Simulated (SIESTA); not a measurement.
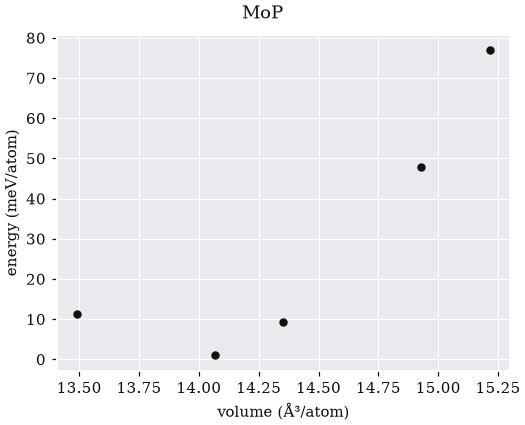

The picture above shows the energy against volume for MoP, space group P-6m2 (No. 187).

Cell as given: a = 3.223 Å, b = 3.223 Å, c = 3.191 Å, α = 90.00°, β = 90.00°, γ = 120.00°; 2 atoms.

Method: DFT in numerical atomic orbitals with pseudopotentials, non-collinear spins; energies at scaled volumes of the given cell, shape and fractions fixed, counted from the fit's minimum, third-order Birch-Murnaghan fit (SIESTA 5.4.2). Level: revPBE with D4, spin-orbit coupling, noncollinear.

```json
{"setting": "k mesh", "value": "7×7×6"}
{"setting": "occupations", "value": "Fermi–Dirac"}
{"setting": "smearing width", "value": "0.05 eV"}
{"setting": "potentials", "value": "PseudoDojo 0.4 standard NC"}
{"setting": "program settings", "value": "basis SZP, mesh cutoff 800 Ry"}
```

The points at volume 13.78 Å³/atom and 14.64 Å³/atom are left out of the plot. What values does the calculation give there?

```
volume (Å³/atom)  energy (meV/atom)
           13.78               1.32
           14.64              25.25
```

Limits of the calculation: shape and atomic fractions are frozen while scaling, which makes layered, chain and framework solids too stiff.

Time and hardware: the revPBE+D4 equation of state with spin-orbit coupling behind this (2 atoms in its input) took 4.9 min of wall time on one thread of Arm Neoverse V1. The host was shared with other jobs, which can slow a run.
